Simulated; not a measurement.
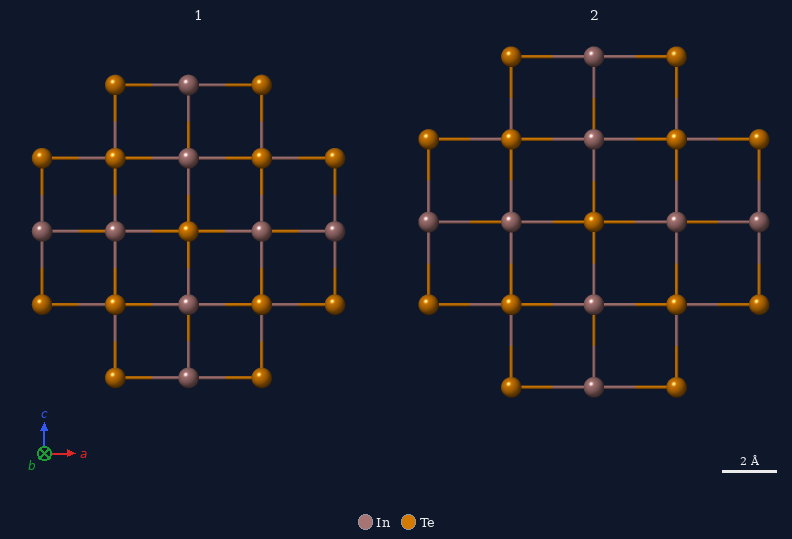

Two geometries of solid InTe (a generated structure, set up in Fm-3m) (coarse preliminary run), drawn at one scale. One is the start of a relaxation, the other its converged end. A ball-and-stick model of the conventional cell (4 times the calculation's cell), seen along the b axis. Lengths and directions refer to the drawn axes.

The calculation used DFT PBEsol, scalar-relativistic, plane waves, PAW. (plane-wave cutoff 420 eV; k-point mesh 6 × 6 × 6; occupations gaussian; smearing width 0.1 eV; no spin polarisation; cell and atoms relaxed; force threshold 0.05 eV/Å; at most 60 steps)

Q: Which one is relaxed?

A: Structure 2 is the relaxed one. Case: Y → In on all its sites, cell and atoms relaxed. The energy falls by 1.670 eV per cell of the calculation in 5 accepted moves (7 points after the start). All forces vanish by symmetry, so only the cell relaxes. The pressure goes from 42.71 to 0.10 GPa. At 2 points the geometry stayed and the basis and grid were re-selected for the new cell (energy shift of 14.5 meV per cell of the calculation at most each time). The atoms keep their places relative to the cell (all moves are under 0.005 Å). The drawn cell changes as follows: a = b = c 5.454 → 6.156 Å (+12.9 %); the volume changes by +43.8 %. Some distances before and after: In–Te 2.727 → 3.078 Å. The space group stays Fm-3m (No. 225). Cost: 10 s on 1 thread of Arm Neoverse V1, on a shared host, peak memory 0.32 GiB.
